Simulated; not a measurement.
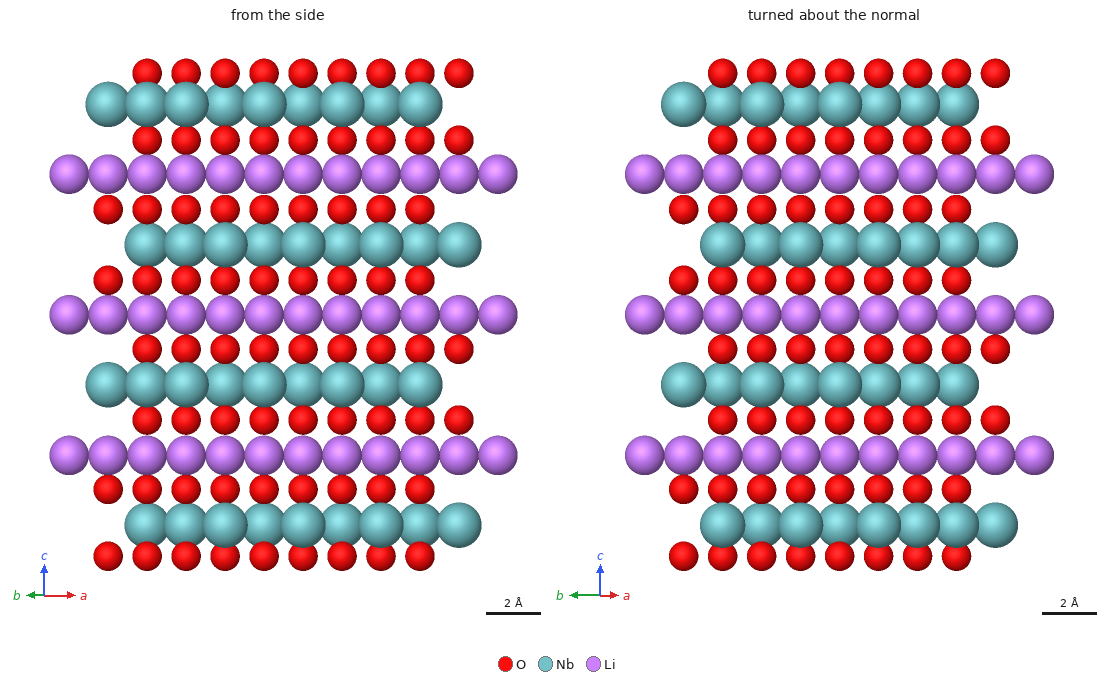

A spheres-only picture of a periodic slab, seen from the side and turned about the normal. The surface normal points up in side views; the vacuum is left out. 4×3 cells are drawn in the plane, with atoms at the edges repeated.

The cell holds 3 Li, 4 Nb, 8 O. The slab was cut from bulk LiNbO2 (P6_3/mmc).

**Which atoms form the outer planes?**

The top face ends in O, the bottom face in O. The two faces are alike.

**Give the thickness from the bottom atom to the top atom.**

About 18 Å from the lowest to the highest atom.

**Give the Miller indices of the face.**

(0 0 1).

Its origin is a structure as deposited in the Crystallography Open Database, from which, or from its relaxed cell, a slab was cut. The atoms were relaxed in a fixed cell with DFT PBEsol, scalar-relativistic, plane waves, PAW.

The PBEsol relaxation behind this (15 atoms in its input) needed 58 s on 2 threads of Intel Xeon Platinum 8259CL (Skylake/Cascade Lake), with a peak memory of 0.68 GiB. The host was shared, so the time is rough. The program was a development build.
